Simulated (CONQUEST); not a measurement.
# ZnO (zincite) (P1) in CONQUEST: convergence with scf tolerance

Aim: find how far scf tolerance must go before the results for ZnO (zincite) settle, at LDA. This setting moves, with any that are tied to it; all else stays.

Everything below comes from runs of CONQUEST 1.3. Logs are shortened: lines on timing, memory, paths and dates and some standing lists are left out, and cuts for length are marked.

## (1) The cell of the first run

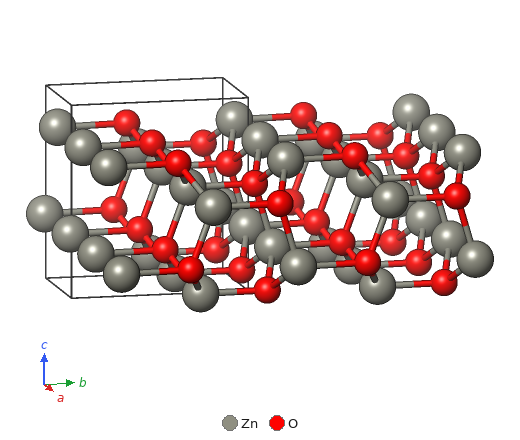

The structure, seen slightly off an axis (zinc grey, oxygen red).

The cell isn't the ideal one: atoms moved at random.

## (2) With scf tolerance 0.01

The input, Conquest_input:

```
IO.Title ZnO
IO.Coordinates coords.dat
IO.FractionalAtomicCoords T
IO.Iprint 2
IO.Iprint_init 1
General.NumberOfSpecies 2
General.PseudopotentialType hamann
AtomMove.TypeOfRun static
AtomMove.FullStress T
Grid.GridCutoff 150
DM.SolutionMethod diagon
Diag.MPMesh T
Diag.GammaCentred T
Diag.MPMeshX 6
Diag.MPMeshY 4
Diag.MPMeshZ 4
Diag.kT 0.00183747
minE.SCTolerance 0.01
SC.MaxIters 100
IO.AtomChargeOutput T
%block ChemicalSpeciesLabel
1 65.390 Zn
2 16.000 O
%endblock
```

The input, coords.dat:

```
    6.1403022146     0.0000000000     0.0000000000
    0.0000000000     9.8373642945     0.0000000000
    0.0000000000     0.0000000000    10.6353154086
8
  0.0065345000   0.9923550000   0.3347805000 1 T T T
  0.5065345000   0.9923550000   0.8347805000 1 T T T
  0.4919195000   0.5141600000   0.1596675000 1 T T T
  0.9919195000   0.5141600000   0.6596675000 1 T T T
  0.0106960000   0.8878760000   0.6658460000 2 T T T
  0.5106960000   0.8878760000   0.1658460000 2 T T T
  0.4948200000   0.3848630000   0.8403050000 2 T T T
  0.9948200000   0.3848630000   0.3403050000 2 T T T
```

Potentials or basis: PseudoDojo NC LDA, DZP, grid cutoff 150 Ha.

The run is started by

```console
$ OMP_NUM_THREADS=1 Conquest
```

It took 27 s on 1 thread of Intel Xeon Platinum 8488C (Sapphire Rapids), shared host; peak memory 0.94 GiB.

Results:

| Item | Value |
| --- | --- |
| Free energy | -24542.6697 eV |
| Band gap on the k mesh | 1.41 eV |
| Mulliken charges | Zn +1.33, +1.30; O -1.32, -1.30 e |

## (3) With scf tolerance 0.001

Changes to Conquest_input since step 2:

```diff
@@ -17,3 +17,3 @@
 Diag.kT 0.00183747
-minE.SCTolerance 0.01
+minE.SCTolerance 0.001
 SC.MaxIters 100
```

coords.dat is that of step 2.

Potentials or basis: PseudoDojo NC LDA, DZP, grid cutoff 150 Ha.

The run is started by

```console
$ OMP_NUM_THREADS=1 Conquest
```

Run time: 39 s. Hardware: 1 thread of Intel Xeon Platinum 8488C (Sapphire Rapids), shared host; peak memory 0.94 GiB.

What came out:

```yaml
Free_energy: -24537.7213 eV
Pressure: -3.0 GPa
Band_gap_on_the_k_mesh: 0.82 eV
Mulliken_charges: Zn +0.86, +0.81; O -0.86, -0.81 e
```

## (4) With scf tolerance 0.0001

Changes to Conquest_input since step 3:

```diff
@@ -17,3 +17,3 @@
 Diag.kT 0.00183747
-minE.SCTolerance 0.001
+minE.SCTolerance 0.0001
 SC.MaxIters 100
```

coords.dat is that of step 3.

The run is started by

```console
$ OMP_NUM_THREADS=1 Conquest
```

Run time: 50 s. Hardware: 1 thread of Intel Xeon Platinum 8488C (Sapphire Rapids), shared host; peak memory 0.94 GiB.

The run converged. Its results:

```
Free energy            : -24537.6640 eV
Pressure               : -2.7 GPa
Largest force          : 1.082 eV/Å
Band gap on the k mesh : 0.79 eV
Mulliken charges       : Zn +0.86, +0.81; O -0.87, -0.80 e
```

## (5) With scf tolerance 1e-05

Changes to Conquest_input since step 4:

```diff
@@ -17,3 +17,3 @@
 Diag.kT 0.00183747
-minE.SCTolerance 0.0001
+minE.SCTolerance 1e-05
 SC.MaxIters 100
```

coords.dat is that of step 4.

The run is started by

```console
$ OMP_NUM_THREADS=1 Conquest
```

Run time: 56 s. Hardware: 1 thread of Intel Xeon Platinum 8488C (Sapphire Rapids), shared host; peak memory 0.94 GiB.

It converged, with:

```yaml
Free_energy: -24537.6635 eV
Pressure: -2.5 GPa
Largest_force: 1.045 eV/Å
Band_gap_on_the_k_mesh: 0.79 eV
Mulliken_charges: Zn +0.86, +0.81; O -0.88, -0.80 e
```

## (6) With scf tolerance 1e-06

Changes to Conquest_input since step 5:

```diff
@@ -17,3 +17,3 @@
 Diag.kT 0.00183747
-minE.SCTolerance 1e-05
+minE.SCTolerance 1e-06
 SC.MaxIters 100
```

coords.dat is that of step 5.

Potentials or basis: PseudoDojo NC LDA, DZP, grid cutoff 150 Ha.

The run is started by

```console
$ OMP_NUM_THREADS=1 Conquest
```

Wall time 67 s (1 thread of Intel Xeon Platinum 8488C (Sapphire Rapids), shared host); peak memory 0.94 GiB.

Results (log left out):

```
Free energy            : -24537.6635 eV
Pressure               : -2.6 GPa
Largest force          : 1.044 eV/Å
Band gap on the k mesh : 0.79 eV
Mulliken charges       : Zn +0.86, +0.81; O -0.88, -0.80 e
```

## (7) With scf tolerance 1e-07

Changes to Conquest_input since step 6:

```diff
@@ -17,3 +17,3 @@
 Diag.kT 0.00183747
-minE.SCTolerance 1e-06
+minE.SCTolerance 1e-07
 SC.MaxIters 100
```

coords.dat is that of step 6.

The run is started by

```console
$ OMP_NUM_THREADS=1 Conquest
```

Wall time 80 s (1 thread of Intel Xeon Platinum 8488C (Sapphire Rapids), shared host); peak memory 0.94 GiB.

Results (log left out):

```yaml
Free_energy: -24537.6635 eV
Pressure: -2.6 GPa
Largest_force: 1.046 eV/Å
Band_gap_on_the_k_mesh: 0.79 eV
Mulliken_charges: Zn +0.86, +0.81; O -0.88, -0.80 e
```

## (8) With scf tolerance 1e-08

Changes to Conquest_input since step 7:

```diff
@@ -17,3 +17,3 @@
 Diag.kT 0.00183747
-minE.SCTolerance 1e-07
+minE.SCTolerance 1e-08
 SC.MaxIters 100
```

coords.dat is that of step 7.

The run is started by

```console
$ OMP_NUM_THREADS=1 Conquest
```

It took 90 s on 1 thread of Intel Xeon Platinum 8488C (Sapphire Rapids), shared host; peak memory 0.94 GiB.

Results (log left out):

- Free energy: -24537.6635 eV
- Pressure: -2.6 GPa
- Largest force: 1.046 eV/Å
- Band gap on the k mesh: 0.79 eV
- Mulliken charges: Zn +0.86, +0.81; O -0.88, -0.80 e

## (9) With scf tolerance 1e-09

Changes to Conquest_input since step 8:

```diff
@@ -17,3 +17,3 @@
 Diag.kT 0.00183747
-minE.SCTolerance 1e-08
+minE.SCTolerance 1e-09
 SC.MaxIters 100
```

coords.dat is that of step 8.

Potentials or basis: PseudoDojo NC LDA, DZP, grid cutoff 150 Ha.

The run is started by

```console
$ OMP_NUM_THREADS=1 Conquest
```

Log:

```text
Simulation cell dimensions:     6.1403 a0 x     9.8374 a0 x    10.6353 a0

      Atomic coordinates (a0)
         Atom         X         Y         Z  Species
            1    0.0401    9.7622    3.5605        1
            2    3.1103    9.7622    8.8782        1
            3    3.0205    5.0580    1.6981        1
            4    6.0907    5.0580    7.0158        1
            5    0.0657    8.7344    7.0815        2
            6    3.1358    8.7344    1.7638        2
            7    3.0383    3.7860    8.9369        2
            8    6.1085    3.7860    3.6193        2

         Monkhorst-Pack mesh:   6 x   4 x   4 gamma-centred
        This calculation includes non-local pseudopotentials,
         with a maximum core radius of      6.17873674

    Job title: ZnO
    Job to be run: static calculation

[... 5 lines left out ...]
      Using Fermi-Dirac smearing

    Integration grid size:     36 x   60 x   60

    Integration grid spacing:  0.171 a0 x 0.164 a0 x 0.177 a0

    Number of species:  2
    --------------------------------------------------------
    |   #  mass (au)  Charge (e)  SF Rad (a0)  NSF  Label  |
    --------------------------------------------------------
    |   1     65.390      20.000        6.381   19  Zn     |
    |   2     16.000       6.000        5.140   13  O      |
    --------------------------------------------------------
          SCF tolerance:                 0.00000000
          SCF iterations:               100

    LibXC version:  6. 2. 2
    Using the LDA functional Slater exchange
    Using the LDA functional Perdew & Wang

           radial cut-off to be used is taken to be max PAO cut-off radius for this species:    6.178737

           greatest ang. mom. for making density from PAOs:  2

           radial cut-off to be used is taken to be max PAO cut-off radius for this species:    4.856058

           greatest ang. mom. for making density from PAOs:  2
    Minimum blocs/proc is     2025. Maximum blocs/proc is     2025
    set_atom_dens: In set_atomic_density, electrons :     104.000000000000
 matrix_size & matrix_size_padH =          128         128

    Screened ion int: energy:    -774.181192046739 Ha

    new_SC_potl: Starting.  Tolerance:  0.10000E-08

    PulayMixSC: Starting Pulay mixing, A_up =  0.500 A_dn =  0.500
    PulayMixSC: Spin non-polarised calculation.
          Harris-Foulkes Energy            :      -901.926477265467156 Ha
          (TS=0 as O(N) or entropic contribution is negligible)
          DFT Total Energy                 :      -901.390648221002948 Ha
          Total number of electrons        :       104.000000000001450
    PulayMixSC: Pulay iteration     1 residual:              0.32646E-02
          Harris-Foulkes Energy            :      -901.801788982570770 Ha
          GroundState Energy (E-(1/2)TS)   :      -901.801820177636159 Ha
          Free Energy (E-TS)               :      -901.801851372701435 Ha
          DFT Total Energy                 :      -901.613680079407459 Ha
          Total number of electrons        :       104.000012834331443
    PulayMixSC: Pulay iteration     2 residual:              0.25305E-02
          Harris-Foulkes Energy            :      -901.744624795266759 Ha
          GroundState Energy (E-(1/2)TS)   :      -901.744624932685497 Ha
          Free Energy (E-TS)               :      -901.744625070104235 Ha
          DFT Total Energy                 :      -901.741637698211662 Ha
          Total number of electrons        :       104.000019259705908
    PulayMixSC: Pulay iteration     3 residual:              0.58927E-03
          Harris-Foulkes Energy            :      -901.743583728292151 Ha
          GroundState Energy (E-(1/2)TS)   :      -901.743584368548682 Ha
          Free Energy (E-TS)               :      -901.743585008805326 Ha
          DFT Total Energy                 :      -901.739186021194882 Ha
          Total number of electrons        :       104.000029096714655
    PulayMixSC: Pulay iteration     4 residual:              0.30983E-03
          Harris-Foulkes Energy            :      -901.742520564510983 Ha
          GroundState Energy (E-(1/2)TS)   :      -901.742520761410447 Ha
          Free Energy (E-TS)               :      -901.742520958309910 Ha
          DFT Total Energy                 :      -901.742469245763232 Ha
          Total number of electrons        :       104.000030746061100
    PulayMixSC: Pulay iteration     5 residual:              0.33093E-04
          Harris-Foulkes Energy            :      -901.742502179909934 Ha
          GroundState Energy (E-(1/2)TS)   :      -901.742502367058250 Ha
          Free Energy (E-TS)               :      -901.742502554206567 Ha
[... 27 lines left out ...]
          Harris-Foulkes Energy            :      -901.742501617839025 Ha
          GroundState Energy (E-(1/2)TS)   :      -901.742501808274142 Ha
          Free Energy (E-TS)               :      -901.742501998709372 Ha
          DFT Total Energy                 :      -901.742501617830499 Ha
          Total number of electrons        :       104.000029704160255
    PulayMixSC: Pulay iteration    11 residual:              0.21545E-07
          Harris-Foulkes Energy            :      -901.742501617882454 Ha
          GroundState Energy (E-(1/2)TS)   :      -901.742501808319162 Ha
          Free Energy (E-TS)               :      -901.742501998755870 Ha
          DFT Total Energy                 :      -901.742501617878133 Ha
          Total number of electrons        :       104.000029706654800
    PulayMixSC: Pulay iteration    12 residual:              0.87659E-08
          Harris-Foulkes Energy            :      -901.742501617836638 Ha
          GroundState Energy (E-(1/2)TS)   :      -901.742501808271413 Ha
          Free Energy (E-TS)               :      -901.742501998706302 Ha
          DFT Total Energy                 :      -901.742501617836069 Ha
          Total number of electrons        :       104.000029706439506
    PulayMixSC: Pulay iteration    13 residual:              0.18686E-08
          Harris-Foulkes Energy            :      -901.742501617844937 Ha
          GroundState Energy (E-(1/2)TS)   :      -901.742501808280394 Ha
          Free Energy (E-TS)               :      -901.742501998715966 Ha
          DFT Total Energy                 :      -901.742501617845392 Ha
          Total number of electrons        :       104.000029706272656
    PulayMixSC: Pulay iteration    14 residual:              0.80399E-09
    PulayMixSC: Reached SCF tolerance of  0.80399E-09 after     14 iterations
      | Number of electrons      =       104.000030
      |* band energy as 2Tr[K.H] =      -143.089493932660218 Ha
      |  screened ion-ion energy =      -774.181192046738943 Ha
      |  Ha correction           =         1.521536012803163 Ha
      |  XC correction           =        14.006648365754156 Ha
      | GS Energy as E-(1/2)TS   =      -901.742501808280394 Ha
      | Free Energy as E-TS      =      -901.742501998715966 Ha
      |* Harris-Foulkes energy   =      -901.742501617844937 Ha
      |* DFT total energy        =      -901.742501617845392 Ha
      |  estimated accuracy      =         0.000000000000455 Ha

    force: Forces on atoms (Ha/a0)
    force:  Atom   X              Y              Z
    force:     1   0.0021448190   0.0172800310  -0.0023510307
    force:     2   0.0021448190   0.0172800310  -0.0023510307
    force:     3   0.0008955262  -0.0160322113   0.0124815659
    force:     4   0.0008955262  -0.0160322113   0.0124815659
    force:     5  -0.0030179300   0.0003343188   0.0029698660
    force:     6  -0.0030179300   0.0003343188   0.0029698660
    force:     7   0.0001739168  -0.0014100514  -0.0131172294
    force:     8   0.0001739168  -0.0014100514  -0.0131172294

    force: Maximum force :        0.01728003(Ha/a0) on atom         1 in y direction
    force: Force Residual:        0.01512010 Ha/a0
    force: Total stress:          4.72240279    -0.33951851    -0.41568301 GPa
                            -0.33951851     3.08011506    -1.15948513
                            -0.41568301    -1.15948513     0.10063280
    force: Average pressure:     -2.63438355 GPa

    force: Finished force
    get_E_and_F: Change in energy during last step of electronic optimisation: -0.82991E-11

    BIBLIOGRAPHY: Please consider citing the following references in the conquest.bib file

    CONQUEST:         Bowler2002pt, Miyazaki2004, Nakata2020
    Basis:            Bowler2019
    DM:               Bowler:2006xr
    Pseudopotentials: Hamann2013, Bowler2019
    XC references from LibXC:
      P. A. M. Dirac.,  Math. Proc. Cambridge Philos. Soc. 26, 376 (1930)
```

Wall time 1.7 min (1 thread of Intel Xeon Platinum 8488C (Sapphire Rapids), shared host); peak memory 0.94 GiB.

What came out:

```yaml
Free_energy: -24537.6635 eV
Pressure: -2.6 GPa
Largest_force: 1.046 eV/Å
Band_gap_on_the_k_mesh: 0.79 eV
Mulliken_charges: Zn +0.86, +0.81; O -0.88, -0.80 e
```

## (10) The series at a glance

| scf tolerance | energy less the tightest run, at zero smearing (meV/atom) | pressure (GPa) | gap on the mesh (eV) | SCF cycles | CPU time (s) | peak memory (GiB) |
| --- | --- | --- | --- | --- | --- | --- |
| 0.01 | -625.78 | - | 1.410 | 1 | 27 | 0.94 |
| 0.001 | -7.22 | -2.97 | 0.818 | 3 | 39 | 0.94 |
| 0.0001 | -0.06 | -2.70 | 0.785 | 5 | 50 | 0.94 |
| 1e-05 | 0.00 | -2.50 | 0.792 | 6 | 56 | 0.94 |
| 1e-06 | 0.00 | -2.64 | 0.790 | 8 | 67 | 0.94 |
| 1e-07 | 0.00 | -2.63 | 0.790 | 10 | 80 | 0.94 |
| 1e-08 | 0.00 | -2.63 | 0.790 | 12 | 90 | 0.94 |
| 1e-09 | 0.00 | -2.63 | 0.790 | 14 | 100 | 0.94 |

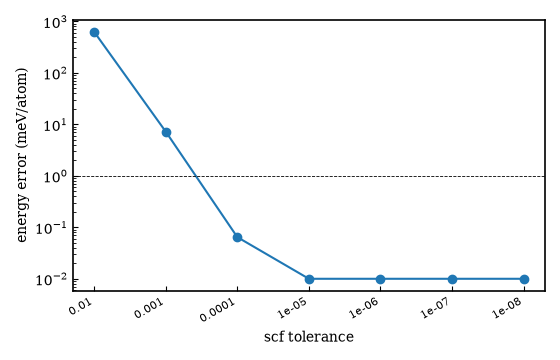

Size of the energy error against the tightest run, which is left out; errors under 0.01 meV/atom are drawn at 0.01, and the dashed line marks 1 meV/atom.

Against the tightest run, the energy stays within 1 meV/atom from 0.0001 on; the pressure stays within 0.1 GPa from 1e-06 on; the gap on the mesh stays within 0.01 eV from 0.0001 on. The tightest run that finished is the yardstick and may itself not be fully converged.

Caveats: the basis of atomic orbitals isn't converged, which shifts pressures, moduli and gaps.
